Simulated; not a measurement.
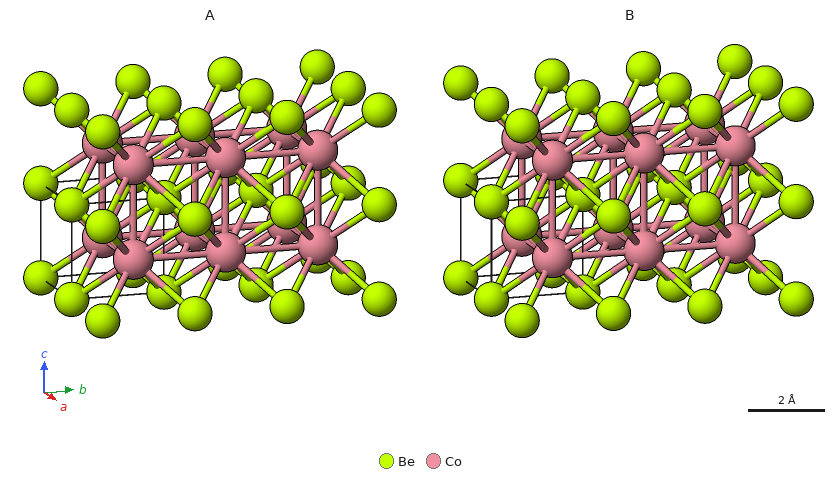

Two geometries of solid BeCo (set up in Pm-3m): one is the relaxed structure, the other was perturbed away from it. The picture is a ball-and-stick view of the cell of the calculation, repeated 2 × 3 × 2 with one cell outlined, seen slightly off an axis.

The calculation used an electronic-structure code, DFT PBE, scalar-relativistic, plane waves, PAW. (plane-wave cutoff 420 eV; k-point mesh 16 × 16 × 16; occupations gaussian; smearing width 0.1 eV; collinear spin)

Q: Which is the distorted one, and what does the distortion cost?

A: Structure B is the perturbed one. Uniaxial strain along c, +3.0 %, is applied. The a and b axes and the atoms are relaxed. The energy rises by 5.1 meV per atom. The pressure goes from 0.0 to −2.0 GPa. The principal stresses (compression positive) are −6.1 GPa along c and none across it. The absolute magnetisation per cell goes from 0.47 to 0.48 μB (net moment 0.40 and 0.41 μB). It is metallic before and after. The drawn cell changes as follows: a = b 2.593 → 2.570 Å (−0.9 %), c 2.593 → 2.671 Å (+3.0 %); the volume changes by +1.2 %. The atoms keep their places relative to the cell (all moves are under 0.005 Å). Near-neighbour distances before and after: Co–Co 2.593 → 2.570 to 2.671 Å, Be–Co 2.245 → 2.255 Å. The space group (tolerance 0.01 Å) goes from Pm-3m (No. 221) to P4/mmm (No. 123).

Wall-clock times with 2 atoms in the input, where recorded: PBE single point, 10 s; PBE cell relaxation, 73 s. They ran on one thread (processor not recorded). The times give a sense of scale, and aren't a controlled comparison. The program was a development build.
